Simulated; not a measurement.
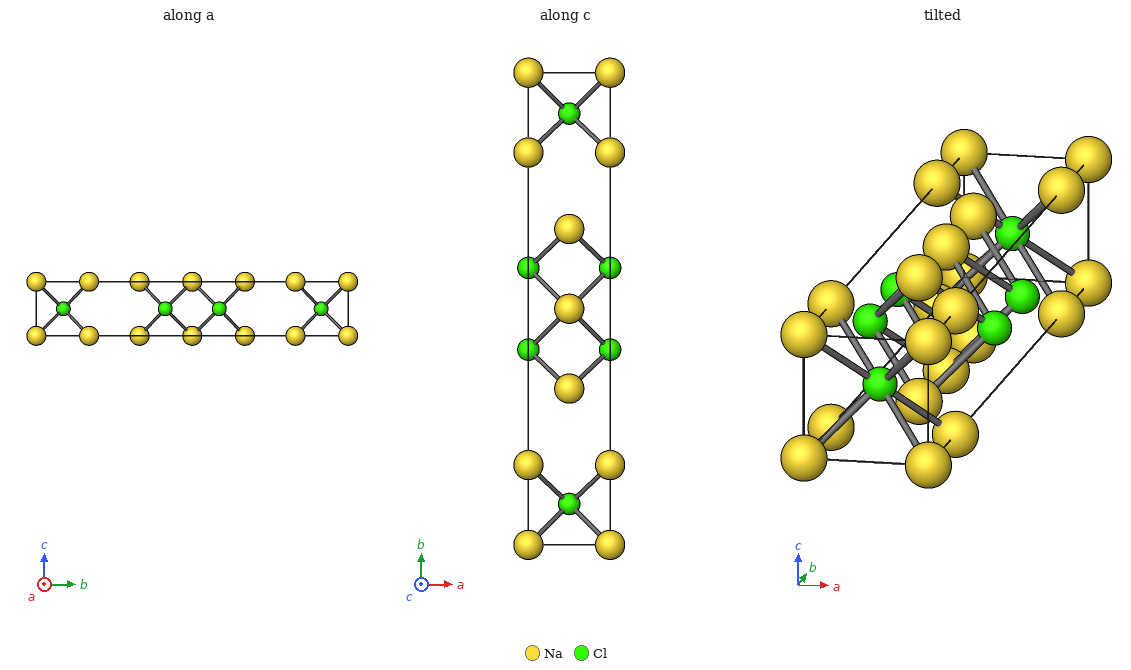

A ball-and-stick rendering, viewed along the a axis, along the c axis and slightly off an axis. One conventional unit cell is framed, with atoms on its boundary repeated.

Cell constants: a = 3.520 Å, b = 20.341 Å, c = 3.528 Å, α = 90.00°, β = 90.00°, γ = 90.00°.

Treated as bonds: Cl–Na up to 3.48 Å (cut-off distances).

The composition is Na$_{3}$Cl$_{2}$.

Give the crystal system and centring.

Base-centred orthorhombic.

What is the Hermann-Mauguin symbol of the space group?

Cmmm (No. 65), with Na on 2a, Na on 4i and Cl on 4j.

How many neighbours does Cl have, and of what kind?

Each Cl has eight Na in a cubic arrangement at about 3.0 Å.

How far does the bonding extend?

The contacts within bonding distance build Na3Cl2 layers parallel to (010).

Its origin is a structure listed in the Materials Project. Earlier steps of the study may have refined or changed the cell and positions. It was set up as input for a calculation with the program.

The PBE single point behind this (5 atoms in its input) lasted 0.04 s of wall time on one thread (processor not recorded). The command was `dft run input.yaml --threads 1 --pin off --max-ram 1331MiB --backend cpu --events-out ev --progress --plain --runs-dir out`. The program was a development build.
